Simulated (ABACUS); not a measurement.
**Electronic-structure run, with input and output: HfO$_{2}$ (part 2 of 2)**

HfO$_{2}$ (P4₂/nmc, 6 atoms in the cell); Kohn-Sham DFT of a periodic cell, PBEsol, PseudoDojo NC SR 0.5 PBE stringent, no spin polarisation (ABACUS 3.10.1); cutoff 1795.95 eV, fermi-dirac of 0.05 eV. The structure derives from a Materials Project entry. It belongs to a series of runs on one base structure; here: bands on the converged density.

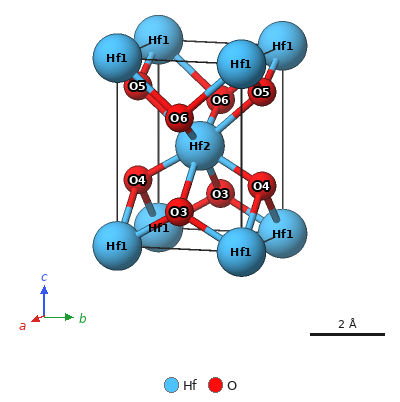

Figure 1. The input geometry (ball-and-stick view of the cell of the calculation, seen slightly off an axis; atoms are numbered from 1 in the order of the input). An atom can appear more than once, as a periodic image.

### Output, continued
```
 2/15 kpoint (Cartesian) = 0.0000 0.023421 0.0000 (11321 pws)
       1       -45.5925      0.0350877
       2       -45.5758      0.0350877
       3       -14.6973      0.0350877
       4       -14.3503      0.0350877
       5       -14.3262      0.0350877
       6       -14.2641      0.0350877
       7       -14.2380      0.0350877
       8       -14.2149      0.0350877
       9       -3.44815      0.0350877
      10       -1.85316      0.0350877
      11       -1.51673      0.0350877
      12       -1.04306      0.0350877
      13        4.79007      0.0350877
      14        4.79449      0.0350877
      15        4.79477      0.0350877
      16        4.80942      0.0350877
      17        4.81358      0.0350877
      18        4.84280      0.0350877
      19        4.85638      0.0350877
      20        4.85857      0.0350877
      21        4.85894      0.0350877
      22        4.86853      0.0350877
      23        4.87005      0.0350877
      24        4.87879      0.0350877
      25        4.88035      0.0350877
      26        5.05765      0.0350877
      27        9.07663      0.0350877
      28        9.73977      0.0350877
      29        9.96751      0.0350877
      30        10.1588      0.0350877
      31        11.7847      0.0350877
      32        11.8917      0.0350877
      33        13.1514      0.0350877
      34        13.1708      0.0350877
      35        13.8593      0.0350877
      36        14.3330      0.0350877
      37        14.4106      0.0350877
      38        14.4434      0.0350877
      39        19.2693    8.55573e-32
      40        19.3355    2.27724e-32
      41        20.4574    4.09654e-42
      42        20.6763    5.14631e-44
      43        21.0850    1.45063e-47
      44        22.1240    1.36921e-56
      45        23.4598    3.42014e-68
      46        23.6238    1.28754e-69
      47        25.2384    1.21650e-83
      48        25.4035    4.48466e-85
      49        25.8202    1.07741e-88
      50        28.1463        0.00000
      51        28.3351        0.00000
      52        29.2767        0.00000

 3/15 kpoint (Cartesian) = 0.0000 0.046843 0.0000 (11327 pws)
       1       -45.5906      0.0350877
       2       -45.5756      0.0350877
       3       -14.6674      0.0350877
       4       -14.4046      0.0350877
       5       -14.3179      0.0350877
       6       -14.3029      0.0350877
       7       -14.2745      0.0350877
       8       -14.2181      0.0350877
       9       -3.26022      0.0350877
      10       -1.81113      0.0350877
      11       -1.52857      0.0350877
      12       -1.10619      0.0350877
      13        4.78505      0.0350877
      14        4.79650      0.0350877
      15        4.79727      0.0350877
      16        4.80986      0.0350877
      17        4.82063      0.0350877
      18        4.84203      0.0350877
      19        4.85054      0.0350877
      20        4.85244      0.0350877
      21        4.85836      0.0350877
      22        4.86520      0.0350877
      23        4.86967      0.0350877
      24        4.87721      0.0350877
      25        4.88084      0.0350877
      26        5.03110      0.0350877
      27        9.09247      0.0350877
      28        9.82673      0.0350877
      29        10.1109      0.0350877
      30        10.6835      0.0350877
      31        11.5277      0.0350877
      32        11.8987      0.0350877
      33        12.9630      0.0350877
      34        13.0152      0.0350877
      35        13.8447      0.0350877
      36        13.9639      0.0350877
      37        14.3019      0.0350877
      38        14.4749      0.0350877
      39        19.4785    1.30542e-33
      40        19.6636    3.21708e-35
      41        20.3543    3.22528e-41
      42        20.6700    5.84069e-44
      43        21.5514    1.29073e-51
      44        22.2500    1.10288e-57
      45        23.1155    3.35110e-65
      46        23.6445    8.51163e-70
      47        24.7391    2.64475e-79
      48        25.3002    3.53865e-84
      49        25.5035    6.06824e-86
      50        27.7695        0.00000
      51        28.4285        0.00000
      52        29.3997        0.00000

 4/15 kpoint (Cartesian) = 0.0000 0.070264 0.0000 (11309 pws)
       1       -45.5878      0.0350877
       2       -45.5756      0.0350877
       3       -14.6221      0.0350877
       4       -14.4742      0.0350877
       5       -14.3899      0.0350877
       6       -14.3052      0.0350877
       7       -14.2963      0.0350877
       8       -14.2237      0.0350877
       9       -2.98530      0.0350877
      10       -1.78755      0.0350877
      11       -1.53753      0.0350877
      12       -1.18764      0.0350877
      13        4.78220      0.0350877
      14        4.80020      0.0350877
      15        4.80074      0.0350877
      16        4.81040      0.0350877
      17        4.82481      0.0350877
      18        4.83872      0.0350877
      19        4.84115      0.0350877
      20        4.84978      0.0350877
      21        4.85541      0.0350877
      22        4.85724      0.0350877
      23        4.87182      0.0350877
      24        4.87913      0.0350877
      25        4.88151      0.0350877
      26        4.99393      0.0350877
      27        9.28215      0.0350877
      28        9.93344      0.0350877
      29        10.3433      0.0350877
      30        11.1021      0.0350877
      31        11.4529      0.0350877
      32        11.9266      0.0350877
      33        12.6713      0.0350877
      34        12.7239      0.0350877
      35        13.4987      0.0350877
      36        13.7880      0.0350877
      37        14.2583      0.0350877
      38        14.4990      0.0350877
      39        19.6402    5.13470e-35
      40        20.0397    1.74027e-38
      41        20.1405    2.32107e-39
      42        20.6683    6.04177e-44
      43        21.9922    1.91123e-55
      44        22.4767    1.18308e-59
      45        22.9514    8.91803e-64
      46        23.6978    2.93182e-70
      47        24.1026    8.93640e-74
      48        25.1195    1.31200e-82
      49        25.1952    2.88963e-83
      50        27.3076        0.00000
      51        28.2104        0.00000
      52        29.1544        0.00000

 5/15 kpoint (Cartesian) = 0.0000 0.093685 0.0000 (11302 pws)
       1       -45.5846      0.0350877
       2       -45.5759      0.0350877
       3       -14.5710      0.0350877
       4       -14.5394      0.0350877
       5       -14.4716      0.0350877
       6       -14.3299      0.0350877
       7       -14.2898      0.0350877
       8       -14.2321      0.0350877
       9       -2.67132      0.0350877
      10       -1.82476      0.0350877
      11       -1.53024      0.0350877
      12       -1.26787      0.0350877
      13        4.78284      0.0350877
      14        4.80440      0.0350877
      15        4.80510      0.0350877
      16        4.81076      0.0350877
      17        4.82483      0.0350877
      18        4.82633      0.0350877
      19        4.84068      0.0350877
      20        4.84803      0.0350877
      21        4.84918      0.0350877
      22        4.85082      0.0350877
      23        4.87547      0.0350877
      24        4.88210      0.0350877
      25        4.88401      0.0350877
      26        4.95567      0.0350877
      27        9.60709      0.0350877
      28        10.0164      0.0350877
      29        10.6544      0.0350877
      30        10.9525      0.0350877
      31        11.9959      0.0350877
      32        12.0563      0.0350877
      33        12.3022      0.0350877
      34        12.3279      0.0350877
      35        13.0386      0.0350877
      36        13.6868      0.0350877
      37        14.2634      0.0350877
      38        14.4983      0.0350877
      39        19.6619    3.33011e-35
      40        19.9070    2.47465e-37
      41        20.3522    3.36355e-41
      42        20.6735    5.44305e-44
      43        21.8831    1.69560e-54
      44        22.6831    1.90800e-61
      45        23.3663    2.21952e-67
      46        23.5377    7.20550e-69
      47        23.8116    3.01196e-71
      48        24.8686    1.98580e-80
      49        25.1613    5.68823e-83
      50        26.9206        0.00000
      51        27.9035        0.00000
      52        28.5782        0.00000

 6/15 kpoint (Cartesian) = 0.0000 0.11711 0.0000 (11316 pws)
       1       -45.5815      0.0350877
       2       -45.5770      0.0350877
       3       -14.5821      0.0350877
       4       -14.5654      0.0350877
       5       -14.4821      0.0350877
       6       -14.3748      0.0350877
       7       -14.2733      0.0350877
       8       -14.2434      0.0350877
       9       -2.36927      0.0350877
      10       -1.93671      0.0350877
      11       -1.49448      0.0350877
      12       -1.34723      0.0350877
      13        4.78752      0.0350877
      14        4.80483      0.0350877
      15        4.80750      0.0350877
      16        4.81060      0.0350877
      17        4.82066      0.0350877
      18        4.82377      0.0350877
      19        4.84117      0.0350877
      20        4.84151      0.0350877
      21        4.84638      0.0350877
      22        4.84670      0.0350877
      23        4.87888      0.0350877
      24        4.88215      0.0350877
      25        4.89178      0.0350877
      26        4.92462      0.0350877
      27        9.90706      0.0350877
      28        10.0496      0.0350877
      29        10.9999      0.0350877
      30        11.0295      0.0350877
      31        11.8633      0.0350877
      32        11.8836      0.0350877
      33        12.1277      0.0350877
      34        12.6440      0.0350877
      35        12.6526      0.0350877
      36        13.4762      0.0350877
      37        14.3187      0.0350877
      38        14.4645      0.0350877
      39        19.6048    1.04260e-34
      40        19.7108    1.25261e-35
      41        20.5525    6.12490e-43
      42        20.6753    5.24596e-44
      43        21.7834    1.24432e-53
      44        22.4219    3.54580e-59
      45        23.4878    1.95276e-68
      46        23.6738    4.73793e-70
      47        24.0054    6.24418e-73
      48        24.5727    7.38065e-78
      49        25.5763    1.41454e-86
      50        26.6189        0.00000
      51        27.6565        0.00000
      52        27.9857        0.00000

[... levels at 9 further k points ...]

 --------------------------------------------
 !FINAL_ETOT_IS -17254.49740649750 eV
 --------------------------------------------

 Output bands in file: OUT.HfO2/BANDS_1.dat
```

### Standard output
```
ABACUS v3.10.1

               Atomic-orbital Based Ab-initio Computation at UStc

 dft_functional readin is: pbesol
 dft_functional in pseudopot file is: PBE
 Please make sure this is what you need
 dft_functional readin is: pbesol
 dft_functional in pseudopot file is: PBE
 Please make sure this is what you need

%%%%%%%%%%%%%%%%%%%%%%%%%%%%%%%%%%%%%%%%%%%%%%%%%%%%%%%%%%%%%%%%%%%%%%%%%%%%%%%%%%%%%%%%%%%%%%%%%%%%%%%%%
 Warning: the number of valence electrons in pseudopotential > 4 for Hf: [Xe] 4f14 5d2 6s2
 Pseudopotentials with additional electrons can yield (more) accurate outcomes, but may be less efficient.
 If you're confident that your chosen pseudopotential is appropriate, you can safely ignore this warning.
%%%%%%%%%%%%%%%%%%%%%%%%%%%%%%%%%%%%%%%%%%%%%%%%%%%%%%%%%%%%%%%%%%%%%%%%%%%%%%%%%%%%%%%%%%%%%%%%%%%%%%%%%

 UNIFORM GRID DIM        : 50 * 50 * 72
 UNIFORM GRID DIM(BIG)   : 50 * 50 * 72
 ---------------------------------------------------------
 ---------------------------------------------------------
 SPIN    KPOINTS         PROCESSORS  THREADS
 1       57              4           4
 ---------------------------------------------------------
 Use plane wave basis
 ---------------------------------------------------------
 ELEMENT NATOM       XC
 Hf      2
 O       4
 ---------------------------------------------------------
 Initial plane wave basis and FFT box
 ---------------------------------------------------------
 -------------------------------------------
 NONSELF-CONSISTENT :
 -------------------------------------------
 START CHARGE      : file
 ITER       ETOT/eV          EDIFF/eV         DRHO
 DA1     -1.72544974e+04   0.00000000e+00   0.0000e+00
```

The run was set up as follows.

### The input
```
INPUT_PARAMETERS
suffix              HfO2
calculation         nscf
basis_type          pw
pseudo_dir          ./
symmetry            -1
dft_functional      pbesol
ecutwfc             132.0
pseudo_rcut         7
nspin               1
nbands              52
ks_solver           dav
smearing_method     fd
smearing_sigma      0.00367493
scf_thr             1e-08
scf_nmax            100
mixing_type         broyden
mixing_beta         0.7
init_chg            file
pw_diag_thr         1e-07
out_band            1
kpar                4
```

### File STRU
```
ATOMIC_SPECIES
Hf 178.4900 Hf.upf
O 15.9990 O.upf

LATTICE_CONSTANT
1.8897261246

LATTICE_VECTORS
3.5580193300 0.0000000000 0.0000000000
0.0000000000 3.5580193300 0.0000000000
0.0000000000 0.0000000000 5.1718612100

ATOMIC_POSITIONS
Direct

Hf
0.0
2
0.0000000000 0.0000000000 0.0000000000 1 1 1
0.5000000000 0.5000000000 0.5000000000 1 1 1

O
0.0
4
0.0000000000 0.5000000000 0.1972078800 1 1 1
0.5000000000 0.0000000000 0.3027921200 1 1 1
0.5000000000 0.0000000000 0.8027921200 1 1 1
0.0000000000 0.5000000000 0.6972078800 1 1 1
```

### File KPT
```
K_POINTS
12
Line
0.00000000 0.00000000 0.00000000 6 // G
0.00000000 0.50000000 0.00000000 6 // X
0.50000000 0.50000000 0.00000000 6 // M
0.00000000 0.00000000 0.00000000 6 // G
0.00000000 0.00000000 0.50000000 6 // Z
0.00000000 0.50000000 0.50000000 6 // R
0.50000000 0.50000000 0.50000000 6 // A
0.00000000 0.00000000 0.50000000 1 // Z
0.00000000 0.50000000 0.00000000 6 // X
0.00000000 0.50000000 0.50000000 1 // R
0.50000000 0.50000000 0.00000000 6 // M
0.50000000 0.50000000 0.50000000 1 // A
```

Command:
```bash
OMP_NUM_THREADS=1 mpirun -np 4 abacus > log
```

### Summary

| quantity | value |
| --- | --- |
| outcome | converged |
| space group (tolerance 0.01 Å) | P4₂/nmc (137) |
| electrons treated | 76 |
| gap on the band path | 4.63 eV |
| hardware | 4 threads of Intel Xeon (Granite Rapids), 128 GiB of memory available, shared host |

### Notes

Spin–orbit coupling is left out, which matters for Hf.
